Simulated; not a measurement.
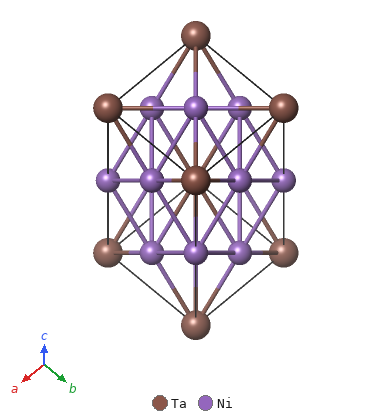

Crystal structure, ball-and-stick style, seen along [111]. One conventional unit cell is outlined, and atoms on its boundary appear in each equivalent place.

Cell constants: a = 3.63 Å, b = 3.63 Å, c = 7.46 Å, α = 90.00°, β = 90.00°, γ = 90.00°.

Connected in the drawing: Ni–Ni up to 2.87 Å, Ni–Ta up to 2.91 Å (cut-off distances).

The composition is TaNi₃.

Question: Lattice type?

Answer: Body-centred tetragonal.

Question: What is Ta bonded to?

Answer: Twelve Ni in a cuboctahedral arrangement at about 2.6 Å. Some metal-metal contacts may not be counted.

Question: What extended units do the bonds make?

Answer: The bonds build a three-dimensional framework.

It derives from a structure as deposited in the Crystallography Open Database. Earlier steps of the study may have refined or changed the cell and positions. It was set up as input for a calculation with the program.

Time and hardware: the run behind this (4 atoms in its input) lasted 1.8 s of wall time on one thread (processor not recorded). The program was a development build.
